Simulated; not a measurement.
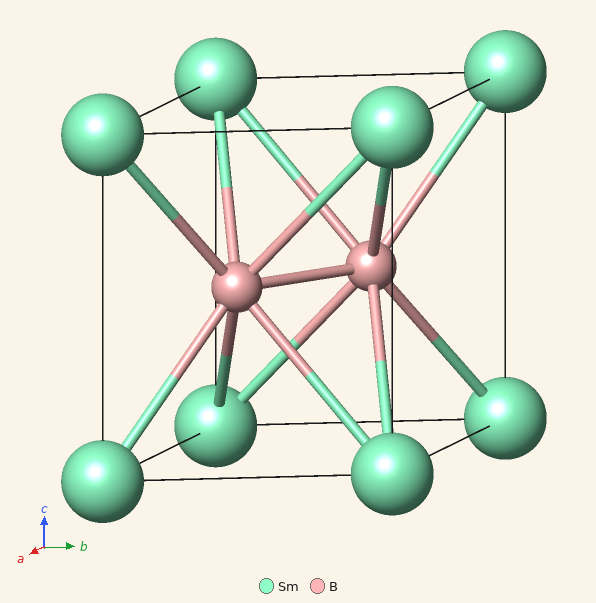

We look at a ball-and-stick model of the crystal slightly off an axis. Thin lines show the conventional unit cell, with boundary atoms drawn in all their periodic places.

Bonds shown: B–B up to 1.95 Å, B–Sm up to 3.55 Å (cut-off distances).

Which compound is drawn?

Answer. SmB2. The cell holds 1 Sm, 2 B, counting shared atoms by their share.

To which lattice type does it belong?

Answer. Primitive hexagonal.

What is the Hermann-Mauguin symbol of the space group?

Answer. P6/mmm (No. 191), with Sm on 1a and B on 2d.

Identify the structure type.

Answer. AlB₂ type.

The geometry is that of a structure as deposited in the Crystallography Open Database, scaled to 104.6 % of the listed volume, without relaxation. An electronic-structure calculation with the program was run on it.

At this level of theory the cell isn't at rest (stretched, at -6 GPa), so its distances can differ from those at equilibrium, the more so the softer the solid.

Time and hardware: the run behind this (6 atoms in its input) took 2.4 min of wall time on one thread (processor not recorded). The program was a development build.
